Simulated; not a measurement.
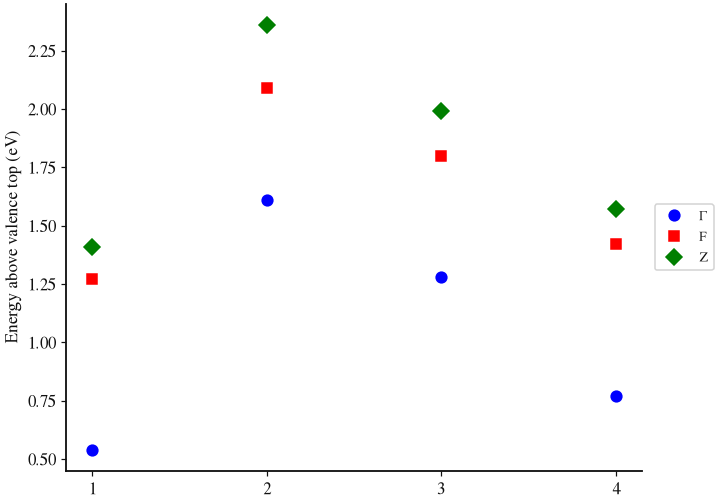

Lowest conduction level at each named k point, counted from the valence-band top at Γ, by several methods on one cell of ZnGaAsSe, space group R3m (No. 160), 4 atoms in the primitive cell, relaxed with r2SCAN; a = 4.003 Å, c = 19.700 Å (hexagonal axes). All runs are without spin-orbit coupling and carry no moments. The names follow the standardised cell of this lattice; in reduced coordinates of the cell that was run, F is (−0.5, 0, −0.5) and Z is (−0.5, −0.5, −0.5).

Q: Which column is which method? They are PBE, r2SCAN, LDA and G0W0@PBE.

A: 1 is LDA; 2 is G0W0@PBE; 3 is r2SCAN; 4 is PBE.

```csv
method,program,Γ (eV),F (eV),Z (eV)
LDA,unnamed code,0.54,1.27,1.41
PBE,unnamed code,0.77,1.42,1.57
r2SCAN,unnamed code,1.28,1.80,1.99
G0W0@PBE,unnamed code,1.61,2.09,2.36
```

Q: Does G0W0@PBE shift these levels rigidly from PBE?

A: The shifts are +0.84 eV at Γ, +0.67 eV at F and +0.79 eV at Z: a spread of 0.18 eV on a mean of 0.76 eV, so one shift describes them only roughly.

Settings. LDA: built-in PAW set, 8×8×8 k mesh, 420 eV cutoff, fixed occupations. PBE: built-in PAW set, 8×8×8 k mesh, 420 eV cutoff, Fermi-Dirac smearing of 0.02 eV. r2SCAN: built-in PAW set, 8×8×8 k mesh, 500 eV cutoff, fixed occupations. G0W0@PBE: PBE, built-in PAW set, 4×4×4 k mesh, 420 eV cutoff, fixed occupations, G0W0 with empty bands 272, screening cutoff 120 eV and frequency treatment contour deformation.

Spin-orbit coupling is left out, which matters for Se and As. The cell comes from a database of computed structures, and whether it is the stable form of this composition wasn't checked. LDA, GGA and most meta-GGA functionals understate gaps. LDA and r2SCAN: the PAW data sets were made with another functional. G0W0@PBE: the k mesh is coarse, so the values aren't converged. G0W0@PBE: the filled d shell of Ga and Zn makes GW gaps converge slowly, so they lie under their value at the basis limit. G0W0@PBE: the GW screening of so narrow a gap isn't settled on this k mesh. The GW values are at finite bands, cutoffs and mesh, short of the basis limit.

Timing: 4 timed runs behind this (inputs of 4 atoms) took 11 s to 5.7 min of wall time each, on 2 to 4 threads of Arm Neoverse N1 or Intel Xeon Platinum 8488C (Sapphire Rapids). Of these: LDA single point, 11 s on 2 threads; PBE single point, 12 s on 4 threads; r2SCAN single point, 31 s on 4 threads. Launch command of the longest: `dft run input.yaml --threads 2 --pin off --max-ram 2211MiB --backend cpu --events-out ev --progress --plain --runs-dir out`. The times give a sense of scale, and aren't a controlled comparison. The hosts were shared, and the program was a development build.
